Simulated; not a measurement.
# Fermi surface of TiPd2 (I4/mmm)

```yaml
crystal:
  lattice:
    - [-1.63740, 1.63740, 4.38823]
    - [1.63740, -1.63740, 4.38823]
    - [1.63740, 1.63740, -4.38823]
  atoms:
    - { symbol: Ti, position: [0.00000, 0.00000, 0.00000] }
    - { symbol: Pd, position: [0.65687, 0.65687, 0.00000] }
    - { symbol: Pd, position: [0.34314, 0.34314, 0.00000] }
```

All numbers here come from DFT PBE, scalar-relativistic, plane waves, PAW; levels and slopes on a dense k mesh at the converged density. No spin polarisation. Mesh 24×24×24, interpolated with the band slopes. The geometry was not relaxed. The cell comes from a database of computed structures, not from a measurement.

### 1. The sheets

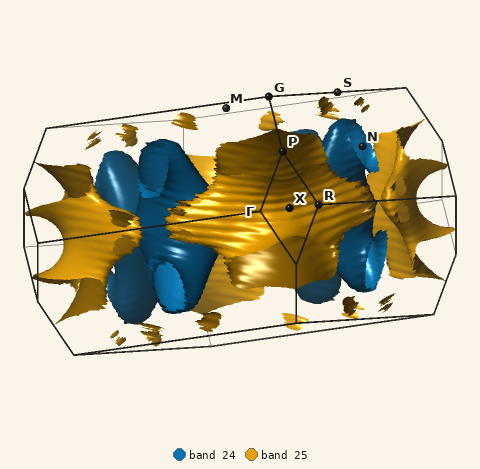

Fermi surface of this crystal. Each colour is one band. The brighter face of a sheet looks towards empty states.

> Describe the Fermi surface sheet by sheet.

Two bands cross the Fermi level; this is a three-dimensional metal.

Band 24: two open hole tubes parallel to Γ–M. Band 25: one open electron tube parallel to Γ–M.

> How large are the density of states and the plasma frequency?

The density of states at the Fermi level is 2.2 states/eV per primitive cell. The intraband plasma frequencies along the cartesian axes x, y and z of the cell as given are 4.1, 4.1 and 3.1 eV.

### 2. Weight on the atoms

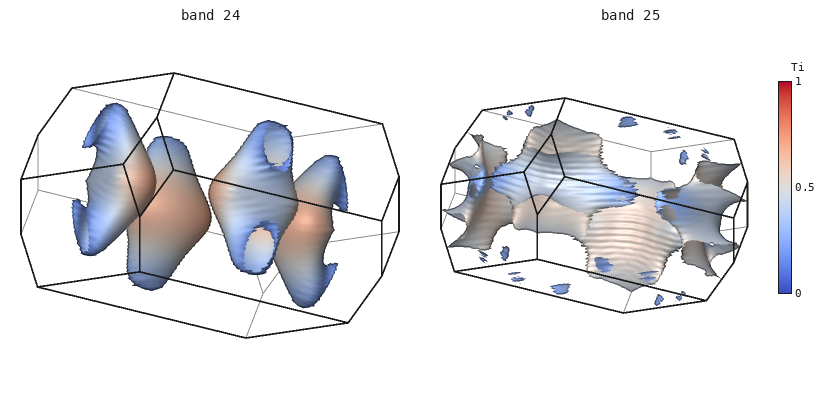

Fermi surface of this crystal, coloured by the weight of the states on Ti (Voronoi cells).

> On which elements do the states at the Fermi level lie?

Band 24: Pd (54 %) and Ti (46 %). Band 25: Pd (53 %) and Ti (47 %).

### 3. Cuts and bands

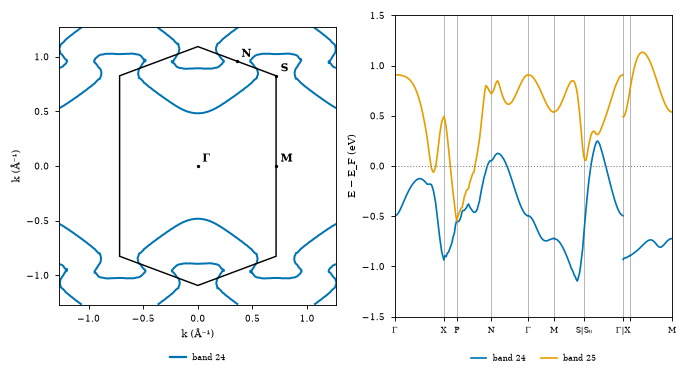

This crystal: cut through the Fermi surface in the plane through Γ, M and N, and the bands that cross the Fermi level.

> Give each band's level at the labelled points, in eV from the Fermi level.

```json
{"band": "band 24", "Γ": "−0.50", "M": "−0.72", "X": "−0.93", "P": "−0.55", "N": "+0.05"}
{"band": "band 25", "Γ": "+0.91", "M": "+0.54", "X": "+0.49", "P": "−0.55", "N": "+0.72"}
```

Negative values are filled states.

Spin-orbit coupling is left out; with Pd it can split, shift or remove sheets. A magnetic state wasn't tried and may lie lower. The mesh is coarse (steps of 0.11 Å⁻¹). Necks and pockets thinner than about two mesh steps aren't resolved, so separate pockets may in truth be joined.

Time for the whole run: 89 s on 1 thread of Arm Neoverse V1 (shared host), peak memory 0.87 GiB.
